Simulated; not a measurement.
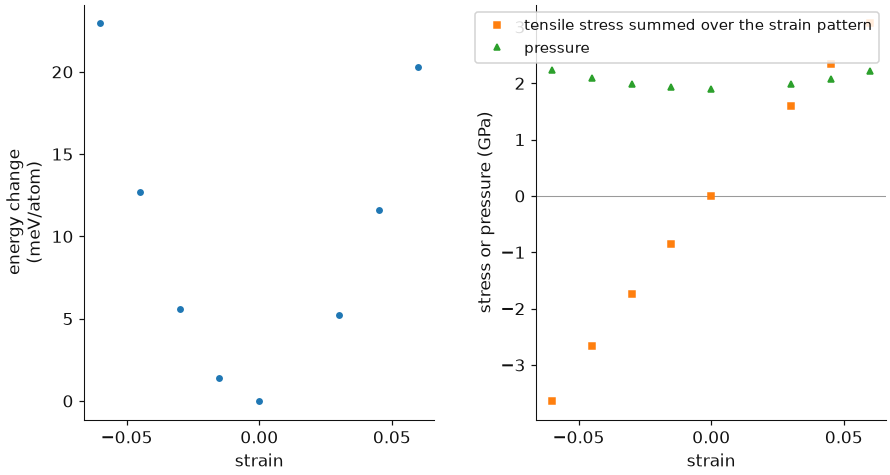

Plotted: energy change, tensile stress summed over the strain pattern and pressure against strain for Bi₂Te₃, space group R-3m (No. 166).

The given structure:
```yaml
crystal:
  lattice:
    - [2.19300, 1.26613, 10.16567]
    - [-2.19300, 1.26613, 10.16567]
    - [0.00000, -2.53226, 10.16567]
  atoms:
    - { symbol: Bi, position: [0.40000, 0.40000, 0.40000] }
    - { symbol: Bi, position: [0.60000, 0.60000, 0.60000] }
    - { symbol: Te, position: [0.00000, 0.00000, 0.00000] }
    - { symbol: Te, position: [0.20950, 0.20950, 0.20950] }
    - { symbol: Te, position: [0.79050, 0.79050, 0.79050] }
```

How it was computed, with an electronic-structure code: homogeneous strain of a crystal along one Voigt pattern with engineering shear, fractional coordinates fixed, by plane-wave density functional theory with PAW datasets, free energies less that of the undisturbed cell, pressure positive in compression; scalar-relativistic. Level: PBE, no spin polarisation.

```
       setting                                                          value
   wave cutoff                                                         420 eV
        k mesh                                                       12×12×12
   occupations                                                       Gaussian
smearing width                                                        0.03 eV
       k shift                                         (0, 0, 0) (mesh steps)
         start                                                       as given
strain pattern  (0, 0, 0, 1, 0, 0) (xx yy zz yz xz xy with engineering shear)
```

The points at strain 0.0150 and 0.0525 are left out of the plot. What values does the calculation give there?

```tsv
strain	energy change (meV/atom)	tensile stress summed over the strain pattern (GPa)	pressure (GPa)
0.0150	1.33	0.817	1.924
0.0525	15.64	2.708	2.141
```

Note: reference crystal is not relaxed.

Cost: 10 of the runs behind this (PBE single point; inputs of 5 atoms) needed 50 to 95 s of wall time each (median 53 s), on one thread of AMD EPYC 9R45 (Zen 5) or Arm Neoverse V1. Launch command: `dft run input.yaml --threads 1 --pin off --max-ram 2560MiB --backend cpu --events-out ev --progress --plain --runs-dir out`. The hosts were shared, and the program was a development build.
